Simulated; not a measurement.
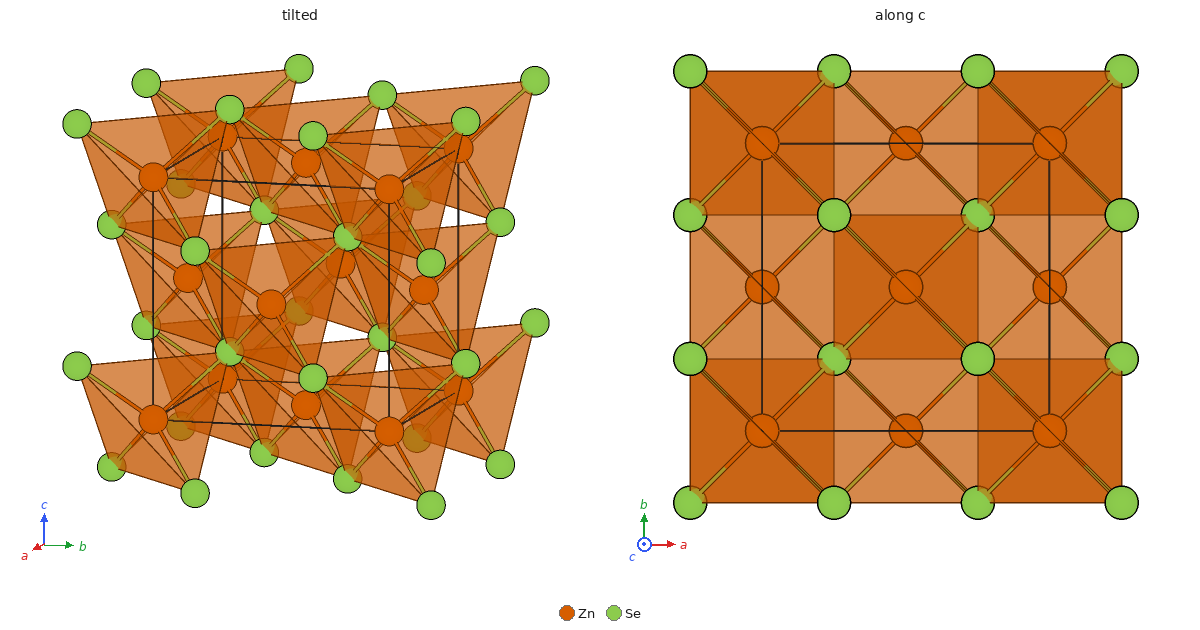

Shown here is a polyhedral view of the crystal, taken slightly off an axis and along the c axis. The edges of the conventional unit cell are marked. A few atoms beyond the faces are included. Cell: a = 5.73 Å, b = 5.73 Å, c = 5.73 Å, α = 90.00°, β = 90.00°, γ = 90.00°.

Provenance: a structure as deposited in the Crystallography Open Database. Earlier steps of the study may have refined or changed the cell and positions. It was the input of a calculation with the program.

### Notes on the structure:

The stoichiometry is ZnSe. The symmetry is that of F-43m (No. 216), on a face-centred cubic lattice. It adopts the structure known as zinc blende (sphalerite type). Counting shared atoms by their share gives 4 Zn, 4 Se, or 8 atoms. The polyhedra are ZnSe4 tetrahedra; they share corners. The neighbours of Zn are four Se in a tetrahedral arrangement at about 2.5 Å. Se is linked to four Zn in a tetrahedral arrangement at about 2.5 Å.

The calculation used DFT LDA, scalar-relativistic, plane waves, PAW, with a kinetic-energy cutoff of 420 eV, k-points about 0.24 Å⁻¹ apart, Gaussian smearing of 0.02 eV, no spin polarisation.

### What is the electronic character?

A semiconductor at this level, with a gap of 0.90 eV, direct.

### How are the electrons shared out in a Bader analysis?

Zn +0.68 e; Se -0.68 e.

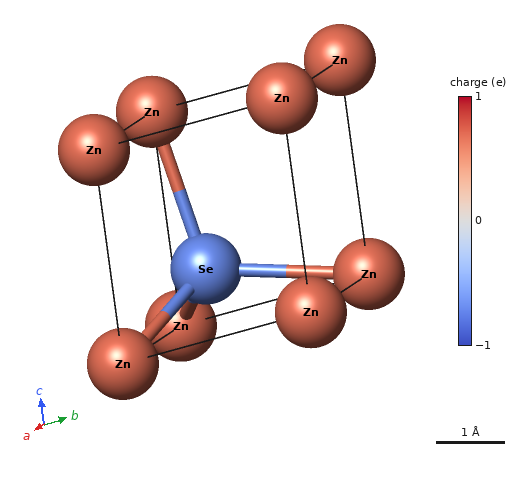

The atoms coloured by those charges. The run's cell of 2 atoms is drawn, so axes and origin can differ from the first picture.

### Do the forces and the stress vanish for this geometry?

No. All forces vanish to within 0.01 eV/Å. The pressure is -5.1 GPa, so the cell would contract.

A run of the LDA single point behind this (2 atoms in its input) needed 22 s (wall time) on one thread of Intel Xeon 6975P-C (Granite Rapids), with a peak memory of 0.4 GiB. Command: `dft run input.yaml --threads 1 --pin off --max-ram 2560MiB --backend cpu --events-out ev --progress --plain --runs-dir out`. The host was shared, so the time is rough. The program was a development build.
